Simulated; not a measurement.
System: interstitial (added P) in BP.

The given structure:
```yaml
crystal:
  lattice:
    - [0.00000, 2.27410, 2.27410]
    - [2.27410, 0.00000, 2.27410]
    - [2.27410, 2.27410, 0.00000]
  atoms:
    - { symbol: B, position: [0.00000, 0.00000, 0.00000] }
    - { symbol: P, position: [0.25000, 0.25000, 0.25000] }
```

One of the inputs:
```
crystal:
  lattice:
    - [0.0, 4.5481928018, -4.5481928018]
    - [4.5481928018, 4.5481928018, 0.0]
    - [4.5481928018, 0.0, -4.5481928018]
  atoms:
    - { symbol: B, position: [0.494835927, 0.494835927, 0.005164073], spin: 0.091 }
    - { symbol: B, position: [0.494835927, 0.005164073, 0.005164073], spin: 0.091 }
    - { symbol: B, position: [1.005164073, 0.494835927, 0.005164073], spin: 0.091 }
    - { symbol: B, position: [1.0, 0.0, 0.0] }
    - { symbol: B, position: [0.5, 0.5, 0.5] }
    - { symbol: B, position: [0.494835927, 0.005164073, 0.494835927], spin: 0.091 }
    - { symbol: B, position: [1.005164073, 0.494835927, 0.494835927], spin: 0.091 }
    - { symbol: B, position: [1.005164073, 0.005164073, 0.494835927], spin: 0.091 }
    - { symbol: P, position: [0.3758737915, 0.3758737915, 0.3758737915] }
    - { symbol: P, position: [0.3758737915, 0.8723786256, 0.3758737915] }
    - { symbol: P, position: [0.8723786256, 0.3758737915, 0.3758737915] }
    - { symbol: P, position: [0.8839770091, 0.8839770091, 0.3480689727], spin: 0.091 }
    - { symbol: P, position: [0.3758737915, 0.3758737915, 0.8723786256] }
    - { symbol: P, position: [0.3480689727, 0.8839770091, 0.8839770091], spin: 0.091 }
    - { symbol: P, position: [0.8839770091, 0.3480689727, 0.8839770091], spin: 0.091 }
    - { symbol: P, position: [0.8839770091, 0.8839770091, 0.8839770091], spin: 0.091 }
    - { symbol: P, position: [0.75, 0.75, 0.75], spin: 0.091 }
  host:
    lattice:
      - [0.0, 2.2740964009, 2.2740964009]
      - [2.2740964009, 0.0, 2.2740964009]
      - [2.2740964009, 2.2740964009, 0.0]
    atoms:
      - { symbol: B, position: [0.0, 0.0, 0.0] }
      - { symbol: P, position: [0.25, 0.25, 0.25] }
total_charge: 2
basis:
  ecutwfc: 420
  xc_grid: 2
kpoints:
  mp_grid: { grid: [4, 4, 4], shift: [0.0, 0.0, 0.0] }
hamiltonian:
  xc: pbe
scf:
  occupations: { method: gaussian, width: 0.01 }
output:
  forces: true
  stress: false
  eigenvalues: true
  populations: true
  charged_corrections:
    defect_position: [0.75, 0.75, 0.75]
    epsilon: [[9.2563, 0.0, 0.0], [0.0, 9.2563, 0.0], [0.0, 0.0, 9.2563]]
  write_density: true
  write_potential: true
  elf: true
  volumetric_format: npy
magnetization:
  spin_polarized: true
relax:
  adjacent_minimum: "off"
  f_tol: 0.025
  max_steps: 45
```

Run as:
```bash
dft run input.yaml --threads 4 --pin off --max-ram 8192MiB --backend cpu --events-out ev --progress --plain --runs-dir out
```

Method: charge states of a point defect in a periodic supercell, each relaxed, energies over the elements' standard states with the Fermi level at the host's valence band top, point-charge and potential alignment terms added, no band filling term, levels over that top; plane waves with PAW datasets; energies extrapolated to zero smearing. Level: PBE, allowed.

host atoms in supercell 16; wave cutoff 420 eV; k mesh 4×4×4; occupations Gaussian; smearing width 0.01 eV; k shift (0, 0, 0) (mesh steps); start displacement 0 Å; defect kind interstitial; added element P; defect place (0.5, 0.5, 0.5) (fraction of the host cell vector); host gap 1.249 eV; static dielectric xx yy zz (9.26, 9.26, 9.26).

Describe the result: the formation energy of each charge state against the Fermi level.

The stable charge changes at 0.00 eV (+2/+1) and 0.78 eV (+1/0) above the valence band top. Of the charges run, the lowest is +2 at the valence band top, +1 at mid-gap and 0 at the conduction band bottom, 1.25 eV higher. With the Fermi level at mid-gap the formation energy is 10.6 eV against the elements' standard states.

```tsv
charge	formation energy with the Fermi level at the valence band top (eV)
+2	9.96
+1	9.96
0	10.74
```

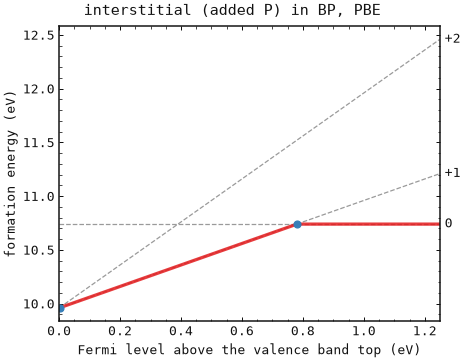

The thick line follows the lowest charge state; the axis spans the host's computed gap.

Limits of the calculation: bands overlap; charged cell in a neutralising background; coarse k mesh; fractional moment from partly filled bands; narrow smearing for a metal; potential alignment in doubt; small supercell; starting moments lost; symmetry that the supercell leaves at the site kept.

Wall times: PBE single point (16 atoms), 0.98 s; PBE relaxation (3 runs, 17 atoms), 3.8 to 13 s each. They ran on 4 threads of Intel Xeon 6975P-C (Granite Rapids). The times give a sense of scale, and aren't a controlled comparison. The machines were shared, and the program was a development build.
